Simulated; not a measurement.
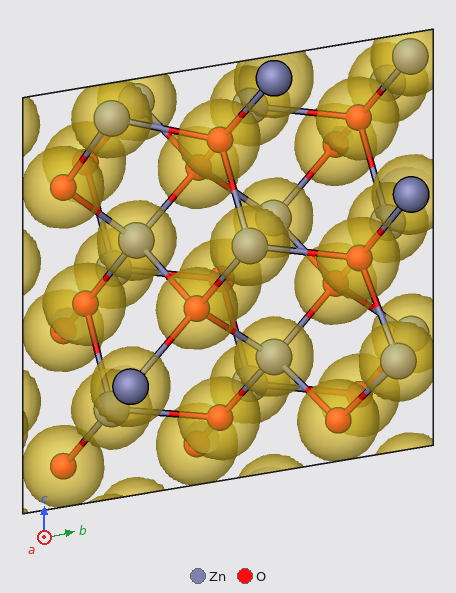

Figure. Zn$_{18}$O$_{17}$ (cell with a defect). Isosurface of the valence charge density (pseudo) at 1 e/Å³ (yellow), seen along the a axis. Sticks mark near contacts.

Theory: DFT PBEsol, scalar-relativistic, plane waves, PAW.

In a PAW calculation such maps are meaningful between the atoms, not at the nuclei.

Input

```
crystal:
  lattice:
    - [0.0, 5.5953444182, -5.214075575]
    - [4.8457104091, -2.7976722091, -5.214075575]
    - [-4.8457104091, -2.7976722091, -5.214075575]
  atoms:
    - { symbol: Zn, position: [0.9427109946, 0.2703199439, 0.2724818586] }
    - { symbol: Zn, position: [0.277563286, 0.9442299527, 0.277563286] }
    - { symbol: Zn, position: [0.9442299527, 0.6108966193, 0.9442299527] }
    - { symbol: Zn, position: [0.6108966193, 0.6108966193, 0.277563286] }
    - { symbol: Zn, position: [0.277563286, 0.277563286, 0.9442299527] }
    - { symbol: Zn, position: [0.9442299527, 0.9442299527, 0.6108966193] }
    - { symbol: Zn, position: [0.6108966193, 0.9442299527, 0.9442299527] }
    - { symbol: Zn, position: [0.277563286, 0.6108966193, 0.6108966193] }
    - { symbol: Zn, position: [0.6108966193, 0.277563286, 0.6108966193] }
    - { symbol: Zn, position: [0.2220077305, 0.2220077305, 0.5553410638] }
    - { symbol: Zn, position: [0.5553410638, 0.8886743971, 0.5553410638] }
    - { symbol: Zn, position: [0.2220077305, 0.5553410638, 0.2220077305] }
    - { symbol: Zn, position: [0.8886743971, 0.5553410638, 0.5553410638] }
    - { symbol: Zn, position: [0.5625449539, 0.2224970056, 0.2226008152] }
    - { symbol: Zn, position: [0.2220077305, 0.8886743971, 0.8886743971] }
    - { symbol: Zn, position: [0.8997155853, 0.9002894144, 0.2171349299] }
    - { symbol: Zn, position: [0.5553410638, 0.5553410638, 0.8886743971] }
    - { symbol: Zn, position: [0.8894339279, 0.2232470672, 0.8866261467] }
    - { symbol: O, position: [0.1512222695, 0.8178889362, 0.1512222695] }
    - { symbol: O, position: [0.8178889362, 0.4845556029, 0.8178889362] }
    - { symbol: O, position: [0.4845556029, 0.4845556029, 0.1512222695] }
    - { symbol: O, position: [0.1512222695, 0.1512222695, 0.8178889362] }
    - { symbol: O, position: [0.8178889362, 0.8178889362, 0.4845556029] }
    - { symbol: O, position: [0.4845556029, 0.8178889362, 0.8178889362] }
    - { symbol: O, position: [0.1512222695, 0.4845556029, 0.4845556029] }
    - { symbol: O, position: [0.4845556029, 0.1512222695, 0.4845556029] }
    - { symbol: O, position: [0.095666714, 0.095666714, 0.4290000473] }
    - { symbol: O, position: [0.4290000473, 0.7623333807, 0.4290000473] }
    - { symbol: O, position: [0.095666714, 0.4290000473, 0.095666714] }
    - { symbol: O, position: [0.7623333807, 0.4290000473, 0.4290000473] }
    - { symbol: O, position: [0.4290000473, 0.095666714, 0.095666714] }
    - { symbol: O, position: [0.095666714, 0.7623333807, 0.7623333807] }
    - { symbol: O, position: [0.7623333807, 0.7623333807, 0.095666714] }
    - { symbol: O, position: [0.4290000473, 0.4290000473, 0.7623333807] }
    - { symbol: O, position: [0.7623333807, 0.095666714, 0.7623333807] }
  host:
    lattice:
      - [3.2304736061, 0.0, 0.0]
      - [-1.615236803, 2.7976722091, 0.0]
      - [0.0, 0.0, 5.214075575]
    atoms:
      - { symbol: Zn, position: [0.6666666667, 0.3333333333, 0.5006434753] }
      - { symbol: Zn, position: [0.3333333333, 0.6666666667, 0.0006434753] }
      - { symbol: O, position: [0.6666666667, 0.3333333333, 0.8796665247] }
      - { symbol: O, position: [0.3333333333, 0.6666666667, 0.3796665247] }
basis:
  ecutwfc: 420
  xc_grid: 2
kpoints:
  mp_grid: { grid: [2, 2, 2], shift: [0.5, 0.5, 0.5] }
hamiltonian:
  xc: pbesol
scf:
  occupations: { method: gaussian, width: 0.01 }
output:
  forces: true
  stress: false
  eigenvalues: true
  charged_corrections:
    defect_position: [0.81788894, 0.15122227, 0.15122227]
    epsilon: [[10.1176, 0.0, 0.0], [0.0, 10.1176, 0.0], [0.0, 0.0, 10.987]]
  write_density: true
  write_potential: true
  elf: true
  volumetric_format: npy
relax:
  adjacent_minimum: "off"
  f_tol: 0.025
  max_steps: 45
```

Launched as:

```sh
dft run input.yaml --threads 4 --pin off --max-ram 8192MiB --backend cpu --events-out ev --progress --plain --runs-dir out
```

The fields are those of the relaxed geometry.

### How is the density connected at this value?

At this value the density breaks into separate islands; it holds about 70 % of the electrons treated as valence. It bridges none of the near contacts. It is pinched off along the shortest Zn–O (1.97 Å) contacts. On the grid the lowest density along these lines, outside the cores, is 0.61 e/Å³ (Zn–O, 1.97 Å).

The PBEsol relaxation behind this (35 atoms in its input) took 1.7 min of wall time on 4 threads of Arm Neoverse V1, with a peak memory of 1.8 GiB. The machine was shared with other jobs. The program was a development build.
